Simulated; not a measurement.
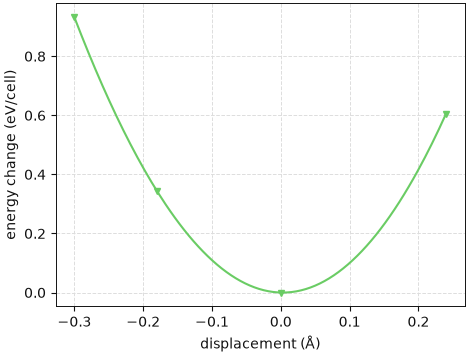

The plot gives the computed energy change against displacement for WS₂, space group P6_3/mmc (No. 194).

Cell as given: a = 3.154 Å, b = 3.154 Å, c = 12.140 Å, α = 90.00°, β = 90.00°, γ = 120.00°; 6 atoms.

Method: one atom of a crystal moved along a line, all else fixed, by plane-wave density functional theory with PAW datasets, free energies less that of the undisturbed cell; scalar-relativistic. Level: PBE with D3(BJ), no spin polarisation.

wave cutoff 420 eV; k mesh 12×12×4; occupations Gaussian; smearing width 0.05 eV; k shift (0, 0, 0) (mesh steps); start relaxed; moved atom 1; direction (1, 0, 0) (Cartesian unit vector).

Tabulate the plotted points.

```
displacement (Å)  energy change (eV/cell)
           -0.30                   0.9322
           -0.18                   0.3439
            0.00                   0.0000
            0.24                   0.6050
```

Timing: 4 of the runs behind this (PBE+D3(BJ) single point; inputs of 6 atoms) took 11 to 68 s of wall time each, on one thread of Intel Xeon Platinum 8259CL (Skylake/Cascade Lake). The hosts were shared, and the program was a development build.
